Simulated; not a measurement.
# What a change does: single-point calculation on ZnSe

System: ZnSe (F-43m, 2 atoms in the cell).
Method of run 1: DFT LDA, scalar-relativistic, plane waves, PAW, PAW set soft_1, no spin polarisation.

The structure derives from an entry of the Crystallography Open Database. Text and figures count atoms from 1; the logs count them from 0 in places.

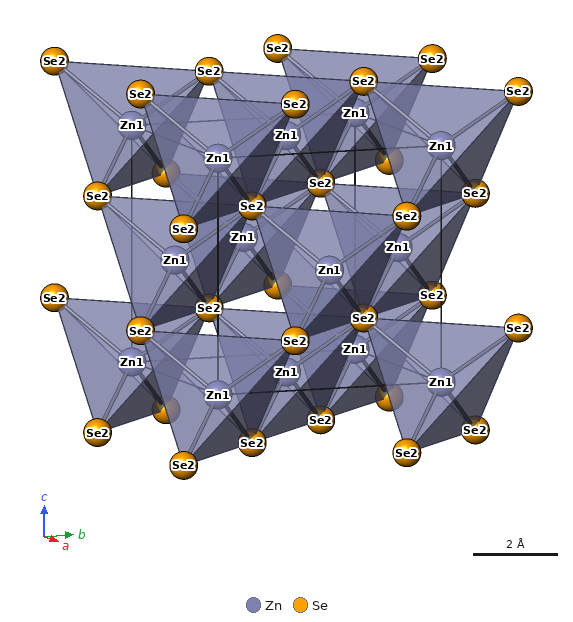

**Figure 1.** The input geometry (polyhedral view of the cell 4 times as large as that of the calculation, set on its symmetry axes, seen slightly off an axis; polyhedra are completed across the faces of the cell; atoms are numbered from 1 in the order of the input).

## Input file, run 1
```yaml
crystal:
  lattice:
    - [0.0, 2.8531999068, 2.8531999068]
    - [2.8531999068, 0.0, 2.8531999068]
    - [2.8531999068, 2.8531999068, 0.0]
  atoms:
    - { symbol: Zn, position: [0.0, 0.0, 0.0] }
    - { symbol: Se, position: [0.75, 0.75, 0.75] }
basis:
  ecutwfc: 520.0
kpoints:
  mp_grid: { grid: [8, 8, 8] }
hamiltonian:
  xc: lda
  pseudopotentials: { kind: paw, paw: { folder: soft_1 } }
scf:
  occupations: { method: gaussian, width: 0.05 }
output:
  forces: true
  stress: true
  eigenvalues: true
```

Launched with:
```bash
dft run input.yaml --threads 1 --pin off --max-ram 2048MiB --backend cpu --events-out ev --progress --plain --runs-dir out
```

Hardware: 1 thread of Arm Neoverse N1, 98 GiB of memory available, shared host.

## Output, shortened to warnings, some set-up lines, iterations and results (run 1)
```
Warning: [file] the record states the generating functional pbe (its physics header spells it `PBE`), which answers neither for hamiltonian.xc's functional nor for the lda family's — results may be inconsistent (PPs are generated against a specific XC)
Warning: [file] the record states the generating functional pbe (its physics header spells it `PBE`), which answers neither for hamiltonian.xc's functional nor for the lda family's — results may be inconsistent (PPs are generated against a specific XC)
Basis set: ecut = 520 eV, 1243 PW (Γ)
Symmetry: 24 space group operations
k-points: 29 of 512 (time reversal used)
Initial density: superposition of atomic densities (chi_scale 0.1, normalization cell, long waves kept (reshape's long-wave potential 0.00 eV rms))
[...]
SCF iter   1: F=—  HF=-8631.181100 eV  |F-HF|=—  |Δ(HF+E_count)|=         —  Δρ=5.95e-2  dr2=1.05e0  ethr=3.10e-3  ⟨swp⟩=6.1  Hψ=2923  notcnv=0
SCF iter   2: F=—  HF=-8630.910856 eV  |F-HF|=—  |Δ(HF+E_count)|=   2.70e-1  Δρ=2.50e-2  dr2=1.92e-1  ethr=3.10e-3  ⟨swp⟩=3.0  Hψ=1207  notcnv=0
SCF iter   3: F=—  HF=-8630.820275 eV  |F-HF|=—  |Δ(HF+E_count)|=   9.06e-2  Δρ=1.13e-2  dr2=3.11e-2  ethr=6.85e-4  ⟨swp⟩=2.1  Hψ=1098  notcnv=0
SCF iter   4: F=—  HF=-8630.812669 eV  |F-HF|=—  |Δ(HF+E_count)|=   7.61e-3  Δρ=2.93e-3  dr2=2.20e-3  ethr=1.11e-4  ⟨swp⟩=2.0  Hψ=1102  notcnv=0
SCF iter   5: F=—  HF=-8630.813193 eV  |F-HF|=—  |Δ(HF+E_count)|=   5.23e-4  Δρ=1.05e-3  dr2=4.01e-4  ethr=7.85e-6  ⟨swp⟩=2.0  Hψ=898  notcnv=0
SCF iter   6: F=—  HF=-8630.813255 eV  |F-HF|=—  |Δ(HF+E_count)|=   6.20e-5  Δρ=7.10e-5  dr2=1.40e-6  ethr=1.43e-6  ⟨swp⟩=2.0  Hψ=928  notcnv=0
SCF iter   7: F=—  HF=-8630.813253 eV  |F-HF|=—  |Δ(HF+E_count)|=   1.80e-6  Δρ=3.59e-5  dr2=5.30e-7  ethr=3.57e-10  ⟨swp⟩=7.4  Hψ=3121  notcnv=0
SCF iter   8: F=-8630.813253 eV  HF=-8630.813253 eV  |F-HF|=3.25e-8  |Δ(HF+E_count)|=   2.89e-7  Δρ=1.31e-5  dr2=4.15e-8  ethr=3.57e-10  ⟨swp⟩=3.0  Hψ=2261  notcnv=0
SCF 1 converged in 8 iterations: F = -8630.813253 eV  dr2 = 4.15e-8
SCF converged after 8 iterations
Free energy (F): -8630.813253 eV
Harris-Foulkes:  -8630.813253 eV  (|F-HF|=3.25e-8)
Internal energy: -8630.813253 eV  (E = F + TS)
E sigma→0 (E₀):  -8630.813253 eV
Fermi energy:    6.419595 eV
--- Per-component energies (eV) ---
  E_band       = -406.948576
  E_kinetic    = 258.336669
  E_local      = -4880.554802  (includes V_loc(G=0)·N_el)
  E_nonlocal   = 472.747573
  E_hartree    = 2251.076268
  E_xc         = -162.012357
  E_vxc        = -141.576832  (∫ρ·V_xc dr)
  E_paw        = -3871.738992  (= ΣΔE_a)
  E_vpaw       = -618.061371  (= ΣTr[D̂ρ^β])
  E_aug_tail   = 0.000085  (compensation charges beyond the density's cutoff)
  E_ewald      = -2702.442201
  E_core_change = 3.774503  (= ΣΔE_core)
  E_smearing   = -0.000000  (= −TS)
  E_closure    = -0.000000  (closes the sum)
  Σ components = -8630.813253   (vs F -8630.813253, Δ=0.00e0)
--- Forces (eV/Å), atoms counted from 1 ---
  atom   1  Zn    -0.00000000     0.00000000    -0.00000000
  atom   2  Se     0.00000000    -0.00000000     0.00000000
  max |Σ_I F_I| component: 1.89e-16 eV/Å
--- Stress (GPa, compression-positive) ---
       -4.489064      -0.000000       0.000000
       -0.000000      -4.489064       0.000000
        0.000000       0.000000      -4.489064
  P = ⅓ Tr σ = -4.4891 GPa (-44.891 kbar)
```

The input of run 2 differs as follows (lines with − go, lines with + come):
```diff
-basis:
-  ecutwfc: 520.0
+  dispersion: d3bj
```

What does this change do to the results?

The total energies belong to different models, so their difference says nothing on which is more stable or more accurate. The pressure goes from −4.49 to −6.91 GPa. The number of SCF iterations is the same. The plane waves at Γ go from 1243 to 893. On the same kind of shared host run 2 took about 0.65 times as long.

## Output, shortened to warnings, some set-up lines, iterations and results (run 2)
```
Warning: [file] the record states the generating functional pbe (its physics header spells it `PBE`), which answers neither for hamiltonian.xc's functional nor for the lda family's — results may be inconsistent (PPs are generated against a specific XC)
Warning: [file] the record states the generating functional pbe (its physics header spells it `PBE`), which answers neither for hamiltonian.xc's functional nor for the lda family's — results may be inconsistent (PPs are generated against a specific XC)
Warning: the engine holds no damping parameters fitted to this dispersion correction and functional, so the run takes those fitted to pbe (hamiltonian.dispersion, under Limitations)
Basis set: ecut = 420 eV, 893 PW (Γ)
Symmetry: 24 space group operations
k-points: 29 of 512 (time reversal used)
Initial density: superposition of atomic densities (chi_scale 0.1, normalization cell, long waves kept (reshape's long-wave potential 0.00 eV rms))
[...]
SCF iter   1: F=—  HF=-8631.805621 eV  |F-HF|=—  |Δ(HF+E_count)|=         —  Δρ=5.89e-2  dr2=1.04e0  ethr=3.10e-3  ⟨swp⟩=6.0  Hψ=2887  notcnv=0
SCF iter   2: F=—  HF=-8631.540443 eV  |F-HF|=—  |Δ(HF+E_count)|=   2.65e-1  Δρ=2.59e-2  dr2=2.02e-1  ethr=3.10e-3  ⟨swp⟩=3.0  Hψ=1207  notcnv=0
SCF iter   3: F=—  HF=-8631.448496 eV  |F-HF|=—  |Δ(HF+E_count)|=   9.19e-2  Δρ=1.12e-2  dr2=3.06e-2  ethr=7.21e-4  ⟨swp⟩=2.1  Hψ=1098  notcnv=0
SCF iter   4: F=—  HF=-8631.440689 eV  |F-HF|=—  |Δ(HF+E_count)|=   7.81e-3  Δρ=2.83e-3  dr2=2.08e-3  ethr=1.09e-4  ⟨swp⟩=2.0  Hψ=1102  notcnv=0
SCF iter   5: F=—  HF=-8631.440918 eV  |F-HF|=—  |Δ(HF+E_count)|=   2.29e-4  Δρ=1.07e-3  dr2=3.47e-4  ethr=7.42e-6  ⟨swp⟩=2.0  Hψ=897  notcnv=0
SCF iter   6: F=—  HF=-8631.441001 eV  |F-HF|=—  |Δ(HF+E_count)|=   8.28e-5  Δρ=6.19e-5  dr2=1.26e-6  ethr=1.24e-6  ⟨swp⟩=2.0  Hψ=915  notcnv=0
SCF iter   7: F=—  HF=-8631.441000 eV  |F-HF|=—  |Δ(HF+E_count)|=   7.04e-7  Δρ=2.80e-5  dr2=3.10e-7  ethr=3.57e-10  ⟨swp⟩=7.4  Hψ=3078  notcnv=0
SCF iter   8: F=-8631.441000 eV  HF=-8631.441000 eV  |F-HF|=1.10e-8  |Δ(HF+E_count)|=   1.22e-7  Δρ=7.80e-6  dr2=1.46e-8  ethr=3.57e-10  ⟨swp⟩=5.8  Hψ=2401  notcnv=0
SCF 1 converged in 8 iterations: F = -8631.441000 eV  dr2 = 1.46e-8
SCF converged after 8 iterations
Free energy (F): -8631.441000 eV
Harris-Foulkes:  -8631.441000 eV  (|F-HF|=1.10e-8)
Internal energy: -8631.441000 eV  (E = F + TS)
E sigma→0 (E₀):  -8631.441000 eV
Fermi energy:    6.420314 eV
--- Per-component energies (eV) ---
  E_band       = -406.878695
  E_kinetic    = 258.470095
  E_local      = -4880.187742  (includes V_loc(G=0)·N_el)
  E_nonlocal   = 472.204621
  E_hartree    = 2250.780903
  E_xc         = -162.042881
  E_vxc        = -141.614362  (∫ρ·V_xc dr)
  E_paw        = -3871.367550  (= ΣΔE_a)
  E_vpaw       = -617.317166  (= ΣTr[D̂ρ^β])
  E_aug_tail   = -0.000590  (compensation charges beyond the density's cutoff)
  E_ewald      = -2702.442201
  E_disp       = -0.630161  (pairwise vdW)
  E_core_change = 3.774503  (= ΣΔE_core)
  E_smearing   = -0.000000  (= −TS)
  E_closure    = -0.000000  (closes the sum)
  Σ components = -8631.441000   (vs F -8631.441000, Δ=0.00e0)
--- Forces (eV/Å), atoms counted from 1 ---
  atom   1  Zn    -0.00000000     0.00000000    -0.00000000
  atom   2  Se     0.00000000    -0.00000000    -0.00000000
  max |Σ_I F_I| component: 2.27e-16 eV/Å
--- Stress (GPa, compression-positive) ---
       -6.912838      -0.000000      -0.000000
        0.000000      -6.912838       0.000000
        0.000000       0.000000      -6.912838
  P = ⅓ Tr σ = -6.9128 GPa (-69.128 kbar)
```

## The two runs side by side

| quantity | run 1 | run 2 |
| --- | --- | --- |
| outcome | converged | converged |
| free energy per atom (eV) | −4315.4066 | −4315.7205 |
| gap on the mesh (eV) | 0.95 | 0.95 |
| pressure (GPa) | −4.49 | −6.91 |
| largest force (eV/Å) | 0.000 | 0.000 |
| SCF iterations | 8 | 8 |
| irreducible k-points | 29 | 29 |
| plane waves at Γ | 1243 | 893 |
| wall time (shared host) | 9 s | 5.8 s |

For run 1: Warnings: the PAW datasets were made with another functional. For run 2: Warnings: the PAW datasets were made with another functional; the dispersion correction has no parameters fitted for this combination and takes those fitted for PBE. The cell is under a tension of 6.9 GPa at this level, so it is not at its volume of zero pressure.
